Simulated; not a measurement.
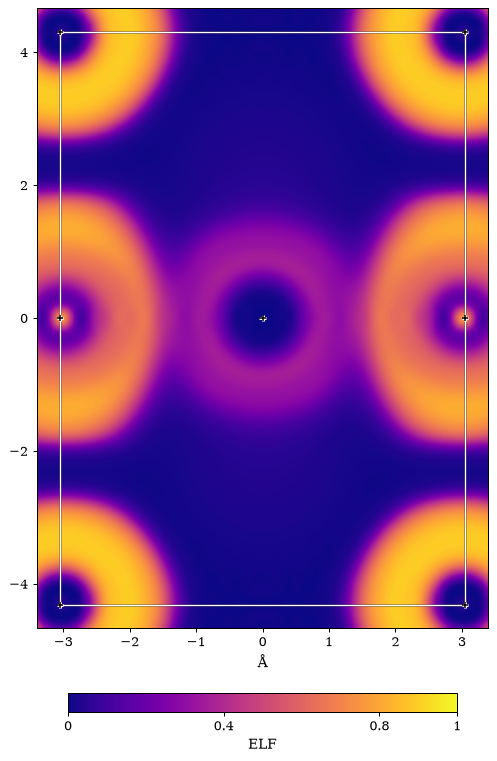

The ELF on a plane through atoms (crosses mark nuclei in the plane).

Theory: DFT r2SCAN, scalar-relativistic, plane waves, PAW.

Candidates:
A. CsSnI$_{3}$, a = 6.10 Å, b = 6.10 Å, c = 6.10 Å, α = 90.00°, β = 90.00°, γ = 90.00°. Space group Pm-3m; changed on purpose from its base cell (volume × 0.94).
B. YCo$_{3}$B$_{2}$, a = 5.03 Å, b = 5.03 Å, c = 3.04 Å, α = 90.00°, β = 90.00°, γ = 120.00°. Space group P6/mmm; computed pressure about −7 GPa in this cell; the program warned that a starting moment wasn't kept; spin-polarised.

> Which system is this?

Candidate A: CsSnI$_{3}$ on the (101̄) plane of the conventional cell, which holds Cs, Sn and I. Sn–I (3.05 Å): the ELF is about 0.45 at the midpoint and 0.30 at its lowest between the atoms. Cs–I (4.31 Å): the ELF peaks at about 0.80 in the valence shell of I, 1.3 Å from its nucleus, and drops to about 0 between the two atoms: an ionic contact with no shared pair.

Time and hardware: of two timed runs behind this (r2SCAN single point; inputs of 5 to 6 atoms), the shorter took 15 s of wall time and the longer 4.1 min, on 1 to 2 threads of Arm Neoverse V2. The hosts were shared with other jobs. The program was a development build.
